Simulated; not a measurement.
## CaCuO₂: band-structure calculation (part 1 of 2)

System: CaCuO₂ (P4/mmm, 4 atoms in the cell).
Method: DFT PBE+U, scalar-relativistic, plane waves, PAW, Ueff = 4 eV on Cu d, spin-polarised.

The structure derives from an entry of the Crystallography Open Database. Figures and captions count atoms from 1; the log counts them from 0 in places.

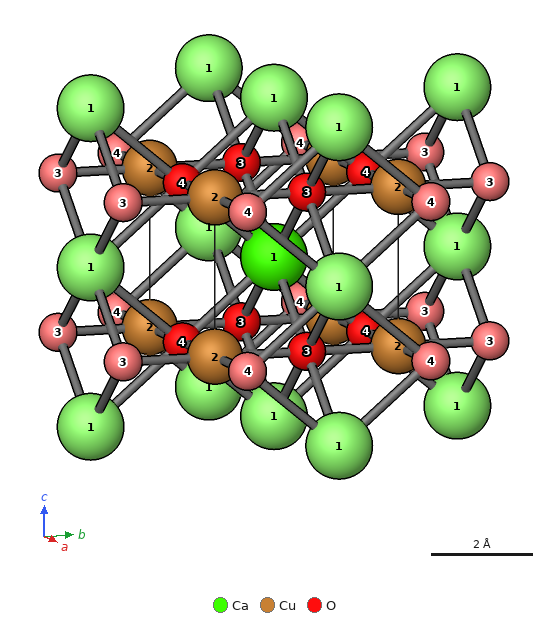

Figure 1. The structure as given in the input (ball-and-stick view of the cell of the calculation, seen slightly off an axis; neighbours outside the cell are drawn fainter; atoms are numbered from 1 in the order of the input).

### Input
```yaml
crystal:
  lattice:
    - [3.8729591551, 0.0, 0.0]
    - [0.0, 3.8729591551, 0.0]
    - [0.0, 0.0, 3.2111039707]
  atoms:
    - { symbol: Ca, position: [0.5, 0.5, 0.5] }
    - { symbol: Cu, position: [0.0, 0.0, 0.0], spin: 1.0 }
    - { symbol: O, position: [0.0, 0.5, 0.0] }
    - { symbol: O, position: [0.5, 0.0, 0.0] }
basis:
  ecutwfc: 420
kpoints:
  mp_grid: { grid: [12, 12, 14] }
  band_path:
    path:
      - [[0.0, 0.0, 0.0], [0.0, 0.5, 0.0], [0.5, 0.5, 0.0], [0.0, 0.0, 0.0], [0.0, 0.0, 0.5], [0.0, 0.5, 0.5], [0.5, 0.5, 0.5], [0.0, 0.0, 0.5]]
      - [[0.0, 0.5, 0.0], [0.0, 0.5, 0.5]]
      - [[0.5, 0.5, 0.0], [0.5, 0.5, 0.5]]
    npoints: 14
hamiltonian:
  xc: pbe
  hubbard: { sites: [{ species: Cu, l: d, u_eff: 4.0 }] }
scf:
  occupations: { method: gaussian, width: 0.1 }
  n_extra_bands: 10
output:
  forces: true
  stress: true
  eigenvalues: true
  populations: true
  dos: { projected: true, de: 0.02, nscf_kmesh: { grid: [18, 18, 21] } }
  bader: true
  write_density: true
  write_potential: true
  elf: true
  volumetric_format: npy
magnetization:
  spin_polarized: true
```

Hardware: 1 thread of an x86-64 CPU, shared host.

Launch command:
```bash
dft run input.yaml --threads 1 --pin off --max-ram 2560MiB --backend cpu --events-out ev --progress --plain --runs-dir out
```

### What the program printed
```
Ca: projections on atomic orbitals take those of the free atom [Ne] 3s2 3p6 4s2, of charge +0.00 (hamiltonian.pseudopotentials.projection_atoms); the dataset's partial waves leave at most 2.9e-7 of an orbital's norm unspanned inside its sphere
Cu: projections on atomic orbitals take those of the free atom [Ne] 3s2 3p6 3d10 4s1, of charge +0.00 (hamiltonian.pseudopotentials.projection_atoms); the dataset's partial waves leave at most 2.0e-6 of an orbital's norm unspanned inside its sphere
O: projections on atomic orbitals take those of the free atom [He] 2s2 2p4, of charge +0.00 (hamiltonian.pseudopotentials.projection_atoms); the dataset's partial waves leave at most 1.9e-8 of an orbital's norm unspanned inside its sphere
scf.n_extra_bands = 10 over 21 filled bands (N_el = 41.0): the run solves 31 bands
Engine: dft, x86_64-unknown-linux-gnu
Pseudopotentials: kind: paw
Pseudopotential: Ca, paw, valence charge 10, recommended cutoff 420 eV (normal), Ca.paw
Pseudopotential: Cu, paw, valence charge 19, recommended cutoff 420 eV (normal), Cu.paw
Pseudopotential: O, paw, valence charge 6, recommended cutoff 420 eV (normal), O.paw
Functional definition: PBE
  parameter kappa = 0.804
  parameter beta = 0.06672455060314922
  exchange = pbe_x(kappa = kappa, mu = beta*pi^2/3)
  correlation = pbe_c(beta = beta)
Crystal: 4 atoms, lattice volume = 48.166 Å³
Basis set: ecut = 420 eV, 963 PW (Γ), exchange–correlation on 54×54×48 points (8 copies of the dense FFT grid, shifted against one another)
Bands: 31, of which v1, the nominal top of the filled ones, is band 21 counted from 1 (20 counted from 0)
Symmetry: 16 space group operations
Space group: P4/mmm (ITA 123), of the structure as read, at distance tolerance 3.6e-5 Å
Magnetic group: BNS 123.339 (UNI 999), of the structure as read, at distance tolerance 3.6e-5 Å
k-points: 224 of 2016
Non-local potential: Ca, projectors of the file, l = 0: 3, l = 1: 2, l = 2: 2
Non-local potential: Cu, projectors of the file, l = 0: 3, l = 1: 2, l = 2: 3, l = 3: 1
Non-local potential: O, projectors of the file, l = 0: 2, l = 1: 2, l = 2: 1
PAW form: soft (Blöchl's): semilocal exchange-correlation on the pseudo side does not see the compensation charge
PAW one-centre angular grid: Ca, 110 points (default); XC on 64 Gauss nodes
PAW one-centre angular grid: Cu, 590 points (default); XC on 64 Gauss nodes
PAW one-centre angular grid: O, 110 points (default); XC on 64 Gauss nodes
Initial density: superposition of atomic densities (chi_scale 0.1, normalization cell, long waves kept (reshape's long-wave potential 0.00 eV rms))
Starting moments: Σ|m| = 1 μB on 1 of 4 sites
Initial wavefunctions: pseudopotential atomic-orbital guess
Functional: x = pbe(κ = 0.804, μ = 0.2195149727645171), c = pbe(β = 0.06672455060314922)
SCF iter   1: F=—  HF=-9579.065138 eV  |F-HF|=—  |Δ(HF+E_count)|=         —  Δρ=8.11e-2 (↑8.11e-2 ↓5.35e-2)  dr2=4.32e0  dr2_m=1.15e0  M=0.241 μB ∫|m|=0.313 μB  β_m=0.30  ethr=3.10e-3  ⟨swp⟩=7.7  Hψ=74945  notcnv=0  defer=46
preconditioner: auto → Kerker (q_TF=auto, 2.656 Å⁻¹)  [metal: Δε(μ)=0.012 eV  Ē_g=15.542 eV  σ=0.100 eV  W_gap=0.07  n_scr=18 (ndim 8)  ℏωp=29.8 eV  f_vac=0.000  D(μ)=0.78/eV (n_scr^D=4)]
spin=Collinear: Kerker preconditioning applied to the charge; magnetization (m = ρ↑ − ρ↓) channel mixes plain (no charge-response kernel on spin).
SCF iter   2: F=—  HF=-9578.617919 eV  |F-HF|=—  |Δ(HF+E_count)|=   4.47e-1  Δρ=5.29e-2 (↑5.29e-2 ↓3.90e-2)  dr2=1.87e0  dr2_m=6.28e-1  M=0.242 μB ∫|m|=0.285 μB  β_m=0.30  ethr=3.10e-3  ⟨swp⟩=2.5  Hψ=23056  notcnv=0  defer=1664
SCF iter   3: F=—  HF=-9578.288124 eV  |F-HF|=—  |Δ(HF+E_count)|=   3.30e-1  Δρ=3.36e-2 (↑3.36e-2 ↓2.60e-2)  dr2=6.04e-1  dr2_m=3.22e-1  M=0.250 μB ∫|m|=0.281 μB  β_m=0.30  ethr=3.10e-3  ⟨swp⟩=2.1  Hψ=22194  notcnv=0  defer=1664
SCF iter   4: F=—  HF=-9578.078165 eV  |F-HF|=—  |Δ(HF+E_count)|=   2.10e-1  Δρ=2.91e-2 (↑1.82e-2 ↓2.91e-2)  dr2=9.49e-2  dr2_m=2.19e-1  M=0.211 μB ∫|m|=0.235 μB  β_m=0.30  ethr=1.47e-3  ⟨swp⟩=2.6  Hψ=26864  notcnv=0  defer=1483
SCF iter   5: F=—  HF=-9578.103333 eV  |F-HF|=—  |Δ(HF+E_count)|=   2.52e-2  Δρ=2.09e-2 (↑1.46e-2 ↓2.09e-2)  dr2=5.12e-2  dr2_m=1.25e-1  M=0.197 μB ∫|m|=0.217 μB  β_m=0.30  ethr=2.31e-4  ⟨swp⟩=2.3  Hψ=20313  notcnv=0  defer=1376
SCF iter   6: F=—  HF=-9578.130013 eV  |F-HF|=—  |Δ(HF+E_count)|=   2.67e-2  Δρ=1.62e-2 (↑1.13e-2 ↓1.62e-2)  dr2=1.68e-2  dr2_m=8.20e-2  M=0.174 μB ∫|m|=0.192 μB  β_m=0.30  ethr=1.25e-4  ⟨swp⟩=2.0  Hψ=22782  notcnv=0  defer=1376
SCF iter   7: F=—  HF=-9578.134125 eV  |F-HF|=—  |Δ(HF+E_count)|=   4.11e-3  Δρ=1.25e-2 (↑9.05e-3 ↓1.25e-2)  dr2=9.43e-3  dr2_m=5.00e-2  M=0.159 μB ∫|m|=0.175 μB  β_m=0.30  ethr=4.10e-5  ⟨swp⟩=1.0  Hψ=16708  notcnv=0  defer=1359
SCF iter   8: F=—  HF=-9578.137767 eV  |F-HF|=—  |Δ(HF+E_count)|=   3.64e-3  Δρ=1.05e-2 (↑1.05e-2 ↓5.55e-3)  dr2=8.87e-3  dr2_m=2.77e-2  M=0.154 μB ∫|m|=0.168 μB  β_m=0.30  ethr=2.30e-5  ⟨swp⟩=2.0  Hψ=23234  notcnv=0  defer=1359
Mixer restart at iter 8: flushing history
spin-set hold released at iteration 8 (site moments contracting): the magnetisation degrees of freedom join the quasi-Newton model from the next iteration; the mixer history was flushed
SCF iter   9: F=—  HF=-9578.140007 eV  |F-HF|=—  |Δ(HF+E_count)|=   2.24e-3  Δρ=7.82e-3 (↑7.82e-3 ↓5.20e-3)  dr2=2.30e-3  dr2_m=1.86e-2  M=0.141 μB ∫|m|=0.154 μB  β_m=0.64  ethr=2.16e-5  ⟨swp⟩=1.0  Hψ=13383  notcnv=0  defer=1354
SCF iter  10: F=—  HF=-9578.148201 eV  |F-HF|=—  |Δ(HF+E_count)|=   8.19e-3  Δρ=4.60e-3 (↑4.60e-3 ↓1.68e-3)  dr2=1.04e-2  dr2_m=1.41e-3  M=0.096 μB ∫|m|=0.104 μB  β_m=0.56  ethr=5.60e-6  ⟨swp⟩=2.0  Hψ=22162  notcnv=0  defer=1354
SCF iter  11: F=—  HF=-9578.146517 eV  |F-HF|=—  |Δ(HF+E_count)|=   1.68e-3  Δρ=2.47e-3 (↑7.82e-4 ↓2.47e-3)  dr2=2.06e-3  dr2_m=6.16e-4  M=0.076 μB ∫|m|=0.083 μB  β_m=0.78  ethr=5.60e-6  ⟨swp⟩=2.0  Hψ=23852  notcnv=0  defer=1354
SCF iter  12: F=—  HF=-9578.147970 eV  |F-HF|=—  |Δ(HF+E_count)|=   1.45e-3  Δρ=1.66e-3 (↑8.89e-4 ↓1.66e-3)  dr2=1.12e-3  dr2_m=4.49e-4  M=0.050 μB ∫|m|=0.055 μB  β_m=0.89  ethr=5.03e-6  ⟨swp⟩=2.1  Hψ=18047  notcnv=0  defer=1352
SCF iter  13: F=—  HF=-9578.148741 eV  |F-HF|=—  |Δ(HF+E_count)|=   7.71e-4  Δρ=4.01e-4 (↑3.05e-4 ↓4.01e-4)  dr2=8.72e-5  dr2_m=2.41e-5  M=0.010 μB ∫|m|=0.012 μB  β_m=0.82  ethr=2.73e-6  ⟨swp⟩=2.0  Hψ=17914  notcnv=0  defer=1352
SCF iter  14: F=—  HF=-9578.148775 eV  |F-HF|=—  |Δ(HF+E_count)|=   3.42e-5  Δρ=3.50e-4 (↑3.50e-4 ↓2.20e-4)  dr2=6.00e-5  dr2_m=1.39e-5  M=0.009 μB ∫|m|=0.010 μB  β_m=0.91  ethr=2.13e-7  ⟨swp⟩=2.0  Hψ=21795  notcnv=0  defer=1349
SCF iter  15: F=—  HF=-9578.148803 eV  |F-HF|=—  |Δ(HF+E_count)|=   2.77e-5  Δρ=4.59e-5 (↑2.52e-5 ↓4.59e-5)  dr2=7.43e-7  dr2_m=4.57e-7  M=0.001 μB ∫|m|=0.001 μB  β_m=0.95  ethr=1.46e-7  ⟨swp⟩=2.0  Hψ=16434  notcnv=0  defer=1349
iter 16 did not close the SCF: its close was put off for a magnetic moment that had not settled (scf_convergence_deferred on its scf_iter line)
SCF iter  16: F=-9578.148803 eV  HF=-9578.148803 eV  |F-HF|=2.23e-8  |Δ(HF+E_count)|=   5.94e-7  Δρ=1.74e-5 (↑1.44e-5 ↓1.74e-5)  dr2=9.50e-8  dr2_m=1.00e-7  M=-0.000 μB ∫|m|=0.000 μB  β_m=0.98  ethr=2.44e-10  ⟨swp⟩=11.3  Hψ=91616  notcnv=0
iter 17 did not close the SCF: its close was put off for a magnetic moment that had not settled (scf_convergence_deferred on its scf_iter line)
SCF iter  17: F=-9578.148803 eV  HF=-9578.148803 eV  |F-HF|=9.46e-9  |Δ(HF+E_count)|=   1.18e-7  Δρ=6.33e-6 (↑2.53e-6 ↓6.33e-6)  dr2=1.76e-8  dr2_m=6.37e-9  M=0.000 μB ∫|m|=0.000 μB  β_m=0.99  ethr=2.32e-10  ⟨swp⟩=5.0  Hψ=70320  notcnv=0
iter 18 did not close the SCF: its close was put off for a magnetic moment that had not settled (scf_convergence_deferred on its scf_iter line)
SCF iter  18: F=-9578.148803 eV  HF=-9578.148803 eV  |F-HF|=1.26e-9  |Δ(HF+E_count)|=   4.99e-9  Δρ=2.07e-6 (↑1.07e-6 ↓2.07e-6)  dr2=3.06e-9  dr2_m=7.45e-10  M=-0.000 μB ∫|m|=0.000 μB  β_m=0.99  ethr=4.30e-11  ⟨swp⟩=4.6  Hψ=63906  notcnv=0
SCF iter  19: F=-9578.148803 eV  HF=-9578.148803 eV  |F-HF|=8.73e-11  |Δ(HF+E_count)|=  8.73e-10  Δρ=3.40e-7 (↑3.29e-7 ↓3.40e-7)  dr2=4.71e-10  dr2_m=1.83e-12  M=-0.000 μB ∫|m|=0.000 μB  ethr=7.47e-12  ⟨swp⟩=4.2  Hψ=60235  notcnv=0
SCF 1 converged in 19 iterations: F = -9578.148803 eV  dr2 = 4.71e-10
  greatest PAW one-centre occupation: 1.000 electrons in one spin orbital (limit 2), on the Cu atom at site 1 (counted from 0), in its partial waves of l = 0
```

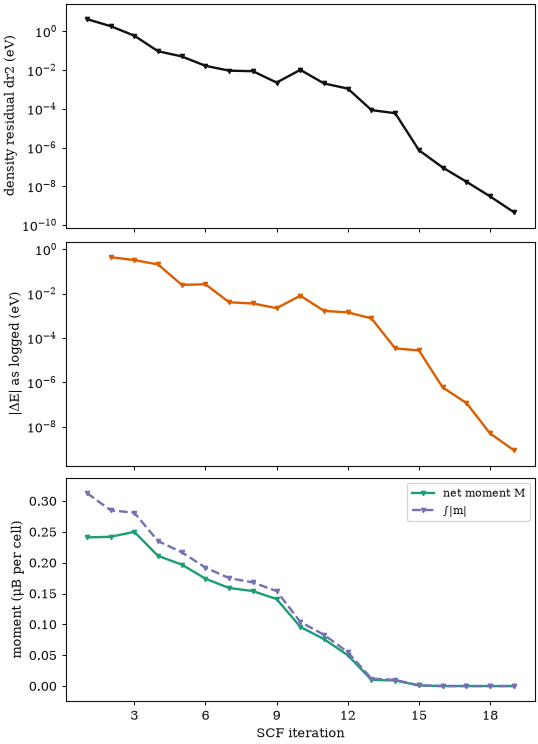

Figure 2. Convergence of the self-consistent field: density residual dr2, size of the energy change and magnetic moment against the SCF iteration. The residual comes down, with one marked jump up, by a factor of about 5, at step 10. The net moment goes from 0.2 to 0.0 μB per cell, and ∫|m| falls to zero.

The PBE+U single point behind this (4 atoms in its input) took 87 s (wall time) on one thread (processor not recorded). The program was a development build.
